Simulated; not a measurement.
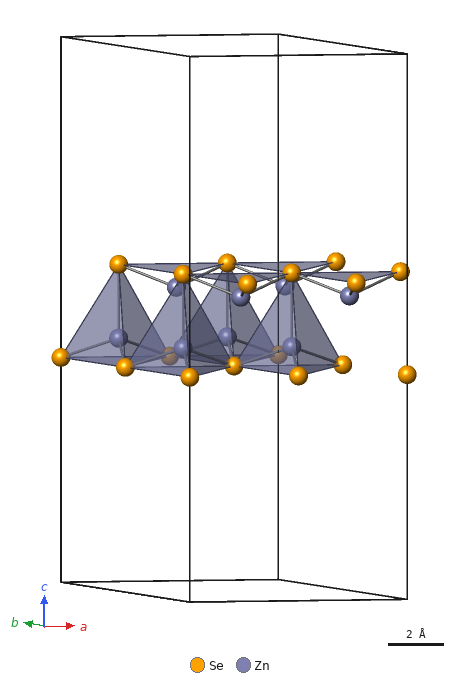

The crystal in a polyhedral representation, seen from the side at a slight tilt. One simulation cell is framed, with atoms on its boundary repeated. Some neighbours outside the box are added.

ZnSe, a = 8.00 Å, b = 8.00 Å, c = 20.08 Å, α = 90.00°, β = 90.00°, γ = 120.00°.

Method used: DFT PBE+D3(BJ), scalar-relativistic, plane waves, PAW. It ran with a cutoff energy of 420 eV, k-points on a 2×2×1 grid, Gaussian smearing of 0.05 eV, no spin polarisation.

### Is the electronic structure metallic or gapped?

A semiconductor at this level, with a gap of 1.31 eV on the k-mesh (the true edges may lie between mesh points, so the gap can be somewhat smaller).

The structure was taken from a structure based on an entry of the Crystallography Open Database, from which, or from its relaxed cell, a slab was cut. The atoms were relaxed in a fixed cell with the program, DFT PBE+D3(BJ), scalar-relativistic, plane waves, PAW, but for eight held in place.

A run of the PBE+D3(BJ) relaxation behind this (16 atoms in its input) took 11 min on 4 threads of Intel Xeon at 2.5 GHz (Skylake/Cascade Lake), with a peak memory of 1.8 GiB. The host was shared, and the program was a development build.
